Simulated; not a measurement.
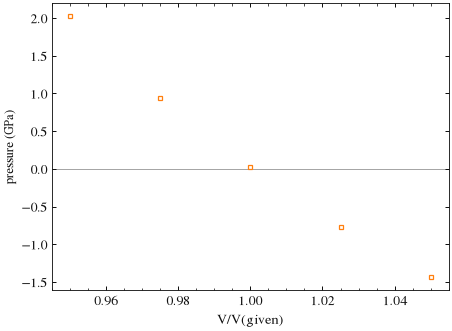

The plot gives the computed pressure against V/V(given).

Computed with an electronic-structure code: periodic Kohn-Sham DFT of a crystal at fixed atoms, scaled to the stated factor times the given cell; pressure positive in compression, energy less spherical unpolarised free atoms. Level: PBE.

**For which of these solids was it computed?**
A. Cl, Pm-3m (No. 221), 23.4 Å³/atom
B. Ag, Fd-3m (No. 227), 30.0 Å³/atom
C. Pd, Fm-3m (No. 225), 14.7 Å³/atom

A, Cl: pressure from −1.439 GPa to 2.025 GPa. The others give: Ag, pressure from −1.059 GPa to 1.401 GPa; Pd, pressure from 0.2 GPa to 17.1 GPa.

For Pd, limits of the calculation: the volumes run don't bracket the minimum of the energy, so any equilibrium value is extrapolated.

Time and hardware: 15 timed runs behind this needed 2 to 18 s of wall time each (median 2.3 s), on one thread of Intel Xeon Platinum 8488C (Sapphire Rapids), where recorded. Some hosts were shared, and the program was a development build.
